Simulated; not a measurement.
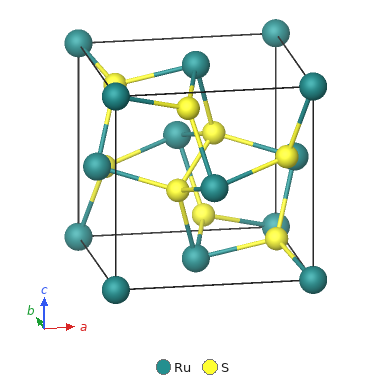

Ball-and-stick representation of a periodic structure, projected slightly off an axis. Lines trace the edges of the conventional unit cell.

A stick is drawn for Ru–S up to 2.97 Å, S–S up to 2.44 Å (cut-off distances).

The composition is RuS2.

**Which textbook structure type do you recognise?**

Pyrite.

**To which atoms is each S bonded?**

Each S has three Ru and one S in a distorted tetrahedral arrangement.

**In how many dimensions do the bonds extend?**

The bonds build a three-dimensional framework.

The model was built from a structure listed in the Materials Project. It is drawn as it came out of a relaxation with the program, DFT r2SCAN, scalar-relativistic, plane waves, PAW.

Timing: the r2SCAN cell relaxation behind this (12 atoms in its input) took 2.5 min on one thread of Arm Neoverse V2, with a peak memory of 0.93 GiB. The host was shared, and the program was a development build.
